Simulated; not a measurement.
**TaTiC₂ (interface cell): density, localisation and related maps**

Input

```
crystal:
  lattice:
    - [3.1393032037, 0.0, 0.0]
    - [-1.5696516019, 2.7187163246, 0.0]
    - [12.5595909165, 7.2512831966, 19.959764465]
  atoms:
    - { symbol: C, position: [0.1997059206, 0.5998529603, 0.0250503958] }
    - { symbol: Ta, position: [0.1905214165, 0.0952607083, 0.0892603302] }
    - { symbol: C, position: [0.1813369124, 0.5906684562, 0.1534702645] }
    - { symbol: Ta, position: [0.1721524082, 0.0860762041, 0.2176801989] }
    - { symbol: C, position: [0.1629679041, 0.5814839521, 0.2818901333] }
    - { symbol: Ta, position: [0.1537834, 0.0768917, 0.3461000676] }
    - { symbol: C, position: [0.1445988959, 0.5722994479, 0.410310002] }
    - { symbol: Ta, position: [0.1354143917, 0.0677071959, 0.4745199363] }
    - { symbol: C, position: [0.1354143917, 0.5677071959, 0.5370199363] }
    - { symbol: Ti, position: [0.1445988959, 0.0722994479, 0.597810002] }
    - { symbol: C, position: [0.1537834, 0.5768917, 0.6586000676] }
    - { symbol: Ti, position: [0.1629679041, 0.0814839521, 0.7193901333] }
    - { symbol: C, position: [0.1721524082, 0.5860762041, 0.7801801989] }
    - { symbol: Ti, position: [0.1813369124, 0.0906684562, 0.8409702645] }
    - { symbol: C, position: [0.1905214165, 0.5952607082, 0.9017603302] }
    - { symbol: Ti, position: [0.1997059206, 0.0998529603, 0.9625503958] }
basis:
  ecutwfc: 420
kpoints:
  mp_grid: { grid: [12, 12, 2] }
hamiltonian:
  xc: pbesol
scf:
  occupations: { method: gaussian, width: 0.1 }
output:
  forces: true
  stress: true
  eigenvalues: true
  populations: true
  write_density: true
  write_potential: true
  elf: true
  volumetric_format: npy
relax:
  adjacent_minimum: "off"
  f_tol: 0.02
  max_steps: 70
  cell: { fix: [a, b, gamma], stress_tol: 0.15 }
```

Launched as:

```sh
dft run input.yaml --threads 2 --pin off --max-ram 5120MiB --backend cpu --events-out ev --progress --plain --runs-dir out
```

The fields are those of the run's last geometry, not of the input's.

Computed pressure about −5 GPa in this cell; computed without spin polarisation.

Computed with DFT PBEsol, scalar-relativistic, plane waves, PAW.

In a PAW calculation such maps are meaningful between the atoms, not at the nuclei.

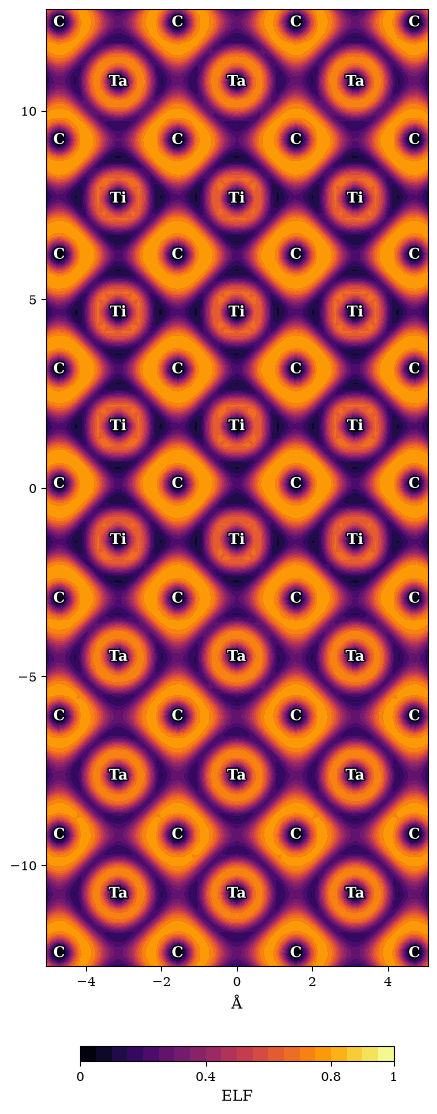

Figure 1. ELF on the (100) plane of the calculation cell.

What does the map show?

Answer. The plane passes through C, Ta and Ti nuclei.
Ti–C (2.16 Å): the ELF peaks at about 0.80 in the valence shell of C, 0.7 Å from its nucleus, and is about 0.30 at the midpoint.
Ta–C (2.20 Å): the ELF peaks at about 0.75 in the valence shell of C, 0.7 Å from its nucleus, and is about 0.25 at the midpoint.
Ta–Ta (3.13 Å): the ELF is about 0.25 at the midpoint; no localised pair shows between them.
Ti–C (2.21 Å): the ELF peaks at about 0.80 in the valence shell of C, 0.7 Å from its nucleus, and is about 0.25 at the midpoint.
The features right at Ta and Ti lie inside the PAW spheres, where the map follows smoothed inner orbitals and isn't to be read closely.

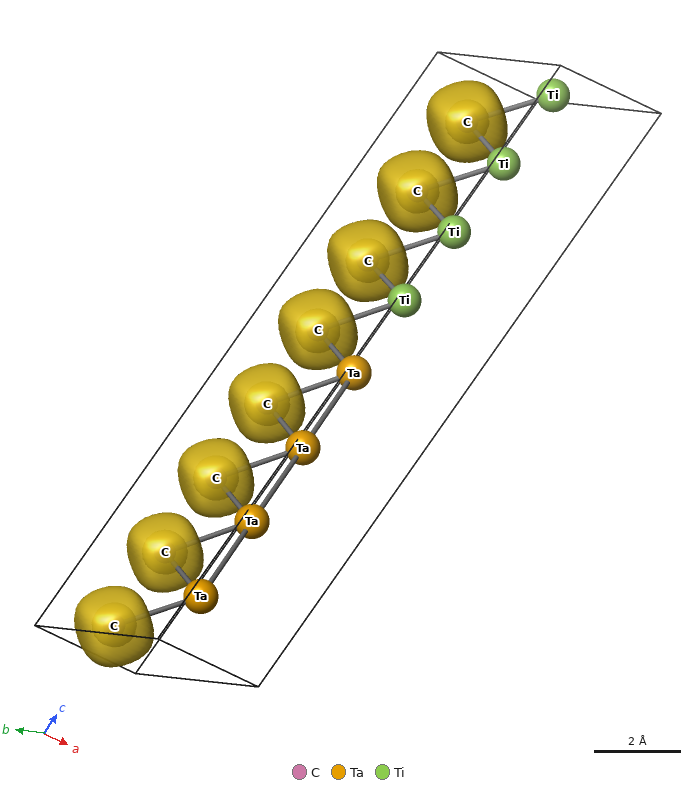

Figure 2. Isosurface of the ELF at 0.7 (yellow), seen at an oblique angle. Core shells and regions of very low density are left out. Sticks mark near contacts.

Describe the localisation domains.

Answer. The ELF exceeds this value in eight regions wrapped around C (the valence shell of each), counted in one cell of 16 atoms. Regions shared between cells count once.

Does the calculation give a band gap?

Answer. It has no gap at the Fermi level at this level of theory.

Run time: a run of the PBEsol cell relaxation behind this (16 atoms in its input) needed 98 s (wall time) on 2 threads of AMD EPYC 9R45 (Zen 5), with a peak memory of 1.2 GiB. The host was shared, and the program was a development build.
